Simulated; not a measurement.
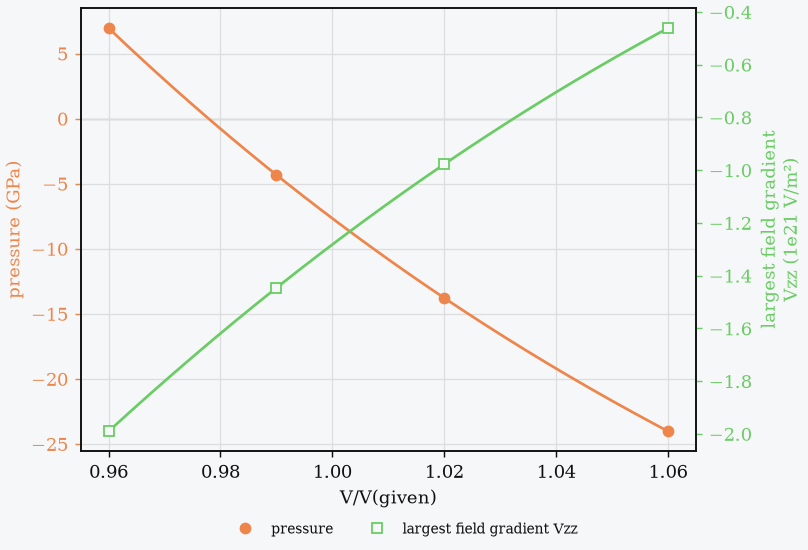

**Figure.** Pressure and largest field gradient Vzz against V/V(given) for NbIr₃, space group Pm-3m (No. 221).

V(given) is 14.72 Å³/atom.

The pressure falls from 7.0 GPa at V/V(given) 0.96 to −24.0 GPa at 1.06, and changes sign near 0.98. The largest field gradient Vzz rises from −1.990 1e21 V/m² at V/V(given) 0.96 to −0.461 1e21 V/m² at 1.06.

Calculation: periodic Kohn-Sham DFT of a crystal at fixed atoms, scaled to the stated factor times the given cell; pressure positive in compression. Level: LDA.

method frozen-core PAW; relativity scalar; k mesh 9×9×9; occupations Fermi–Dirac; smearing width 0.03 eV; wave cutoff 420 eV; PAW set soft_2.

Cell as given: a = 3.890 Å, b = 3.890 Å, c = 3.890 Å, α = 90.00°, β = 90.00°, γ = 90.00°; 4 atoms.

Keep in mind: PAW files made with PBE; field gradient without spin-orbit coupling on heavy atoms; no gap: field gradients move with the k mesh; no spin-orbit coupling on heavy atoms.

Input of one of the runs behind the figure:
```
crystal:
  lattice:
    - [3.9157623402, 0.0, 0.0]
    - [0.0, 3.9157623402, 0.0]
    - [0.0, 0.0, 3.9157623402]
  atoms:
    - { symbol: Nb, position: [0.0, 0.0, 0.0] }
    - { symbol: Ir, position: [0.0, 0.5, 0.5] }
    - { symbol: Ir, position: [0.5, 0.0, 0.5] }
    - { symbol: Ir, position: [0.5, 0.5, 0.0] }
kpoints:
  mp_grid: { grid: [9, 9, 9] }
scf:
  occupations: { method: fermi_dirac, width: 0.03 }
hamiltonian:
  xc: lda
  pseudopotentials: { kind: paw }
output:
  forces: true
  stress: true
  eigenvalues: true
  efg: { contact_densities: true }
  write_density: true
  write_potential: true
  elf: true
  volumetric_format: npy
```

Command:
```bash
dft run input.yaml --threads 1 --pin off --max-ram 4096MiB --backend cpu --events-out ev --progress --plain --runs-dir out
```

Timing: 4 timed runs behind this (inputs of 4 atoms) took 5.2 to 6.7 s of wall time each, on one thread of Arm Neoverse V2. The hosts were shared, so the times are rough. The program was a development build.
